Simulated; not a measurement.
**A series of single points on Si**

System: Si (I4₁/amd, 2 atoms in the cell).
Method: DFT PBE, scalar-relativistic, plane waves, PAW, no spin polarisation.

The 5 runs differ only in the geometry, by a strain of the cell at fixed fractional positions. Against run 3, the strain is εxx = η and εyy = η. The structure derives from a Materials Project entry.

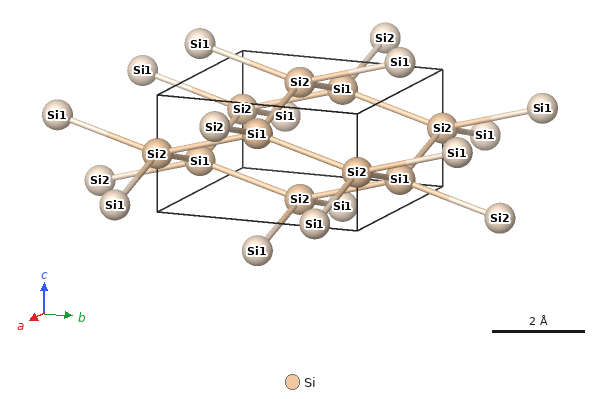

Figure 1. The structure of run 3 (ball-and-stick view of the cell 2 times as large as that of the calculation, set on its symmetry axes, seen slightly off an axis; neighbours outside the cell are drawn fainter; atoms are numbered from 1 in the order of the input).

## Input of run 3
```yaml
crystal:
  lattice:
    - [-2.3713723045, 2.3713723045, 1.3093264091]
    - [2.3713723045, -2.3713723045, 1.3093264091]
    - [2.3713723045, 2.3713723045, -1.3093264091]
  atoms:
    - { symbol: Si, position: [0.25, 0.75, 0.5] }
    - { symbol: Si, position: [0.5, 0.5, 0.0] }
basis:
  ecutwfc: 420
kpoints:
  mp_grid: { grid: [20, 20, 20] }
hamiltonian:
  xc: pbe
scf:
  occupations: { method: gaussian, width: 0.15 }
output:
  forces: true
  stress: true
  eigenvalues: true
```

Command:
```bash
dft run input.yaml --threads 1 --pin off --max-ram 2560MiB --backend cpu --events-out ev --progress --plain --runs-dir out
```

Run 4 differs from it as follows:
```diff
-    - [-2.3713723045, 2.3713723045, 1.3093264091]
-    - [2.3713723045, -2.3713723045, 1.3093264091]
-    - [2.3713723045, 2.3713723045, -1.3093264091]
+    - [-2.4069428891, 2.4069428891, 1.3093264091]
+    - [2.4069428891, -2.4069428891, 1.3093264091]
+    - [2.4069428891, 2.4069428891, -1.3093264091]
```

## Results, with one run withheld

| run | strain parameter η (%) | free energy per atom, from the lowest run given (meV) | pressure (GPa) |
| --- | --- | --- | --- |
| 1 | −3.0000 | 62.58 | 14.62 |
| 2 | −1.5000 | 26.02 | 9.38 |
| 3 | 0.0000 | 4.80 | 4.94 |
| 4 | 1.5000 | ? | ? |
| 5 | 3.0000 | 0.00 | −1.94 |

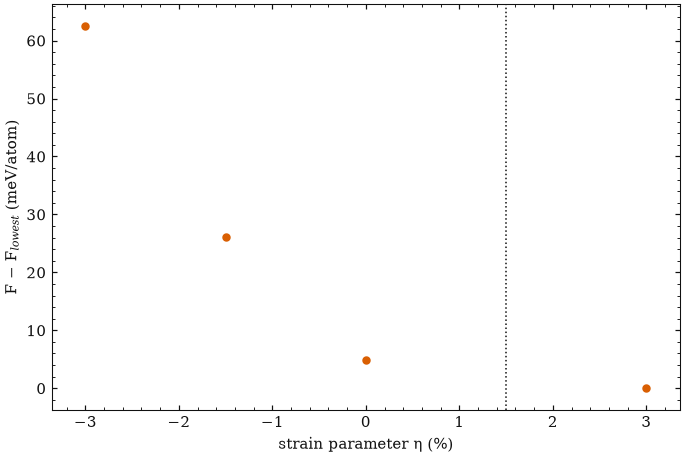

Figure 2. Free energy per atom of the runs given; the dotted line marks run 4.

What should run 4 give?

A quadratic polynomial in the coordinate, fitted to the 4 runs given, misses them by at most 0.61 meV per atom. With x = η + 0.3750, it reads F = 8.655 − 12.618 x + 2.9857 x² (meV per atom). At run 4 it gives −4.51 meV per atom, and the run itself gives −3.12. The fit has its minimum at η = 1.7381 %.

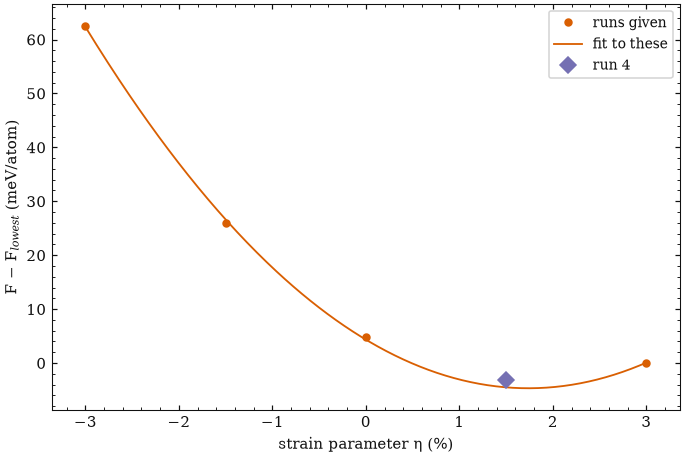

Figure 3. The fit and the withheld run.

## Output, shortened to warnings, some set-up lines, iterations and results (run 4)
```
Basis set: ecut = 420 eV, 601 PW (Γ), exchange–correlation on 50×50×50 points (8 copies of the dense FFT grid, shifted against one another)
Symmetry: 16 space group operations
k-points: 641 of 8000
Initial density: superposition of atomic densities (neutral atoms: chi_scale 0, normalization atom), corrected by the library's trained network
[...]
SCF iter   1: F=—  HF=-1271.043437 eV  |F-HF|=—  |Δ(HF+E_count)|=         —  Δρ=1.53e-3  dr2=2.53e-4  ethr=1.77e-3  ⟨swp⟩=5.0  Hψ=40056  notcnv=0
SCF iter   2: F=—  HF=-1271.043603 eV  |F-HF|=—  |Δ(HF+E_count)|=   1.66e-4  Δρ=8.88e-4  dr2=8.42e-5  ethr=3.17e-6  ⟨swp⟩=2.2  Hψ=11625  notcnv=0
SCF iter   3: F=—  HF=-1271.043697 eV  |F-HF|=—  |Δ(HF+E_count)|=   9.45e-5  Δρ=7.26e-5  dr2=1.30e-6  ethr=1.05e-6  ⟨swp⟩=2.0  Hψ=7622  notcnv=0
SCF iter   4: F=—  HF=-1271.043697 eV  |F-HF|=—  |Δ(HF+E_count)|=   1.82e-7  Δρ=2.37e-5  dr2=1.19e-7  ethr=1.63e-8  ⟨swp⟩=1.0  Hψ=5089  notcnv=0
SCF iter   5: F=-1271.043697 eV  HF=-1271.043697 eV  |F-HF|=4.86e-10  |Δ(HF+E_count)|=   2.46e-8  Δρ=1.98e-6  dr2=1.10e-9  ethr=1.49e-9  ⟨swp⟩=2.0  Hψ=7615  notcnv=0
SCF iter   6: F=-1271.043697 eV  HF=-1271.043697 eV  |F-HF|=1.46e-11  |Δ(HF+E_count)|=  3.34e-10  Δρ=3.47e-7  dr2=3.17e-11  ethr=1.38e-11  ⟨swp⟩=1.3  Hψ=16401  notcnv=0
SCF 1 converged in 6 iterations: F = -1271.043697 eV  dr2 = 3.17e-11
SCF converged after 6 iterations
Free energy (F): -1271.043697 eV
Harris-Foulkes:  -1271.043697 eV  (|F-HF|=1.46e-11)
Internal energy: -1271.035632 eV  (E = F + TS)
E sigma→0 (E₀):  -1271.039665 eV
Entropy (-TS):   -0.008065 eV (-4.033 meV/atom)
Fermi energy:    9.737119 eV
--- Per-component energies (eV) ---
  E_band       = 34.307328
  E_kinetic    = 82.052238
  E_local      = -3.961711  (includes V_loc(G=0)·N_el)
  E_nonlocal   = 51.042638
  E_hartree    = 2.361229
  E_xc         = -111.648196
  E_vxc        = -95.224751  (∫ρ·V_xc dr)
  E_paw        = -1024.868617  (= ΣΔE_a)
  E_vpaw       = -4.323564  (= ΣTr[D̂ρ^β])
  E_aug_tail   = 0.000014  (compensation charges beyond the density's cutoff)
  E_ewald      = -266.013226
  E_smearing   = -0.008065  (= −TS)
  E_closure    = -0.000000  (closes the sum)
  Σ components = -1271.043697   (vs F -1271.043697, Δ=0.00e0)
--- Forces (eV/Å), atoms counted from 1 ---
  atom   1  Si    -0.00000000    -0.00000000     0.00000000
  atom   2  Si     0.00000000     0.00000000     0.00000000
  max |Σ_I F_I| component: 4.16e-17 eV/Å
--- Stress (GPa, compression-positive) ---
        0.716869       0.000000      -0.000000
        0.000000       0.716869      -0.000000
        0.000000      -0.000000       2.143104
  P = ⅓ Tr σ = 1.1923 GPa (11.923 kbar)
```

Timing: 5 timed runs behind this (PBE single point; inputs of 2 atoms) needed 20 to 22 s of wall time each (median 20 s), on one thread of AMD EPYC (Zen 3). The hosts were shared with other jobs. The program was a development build.
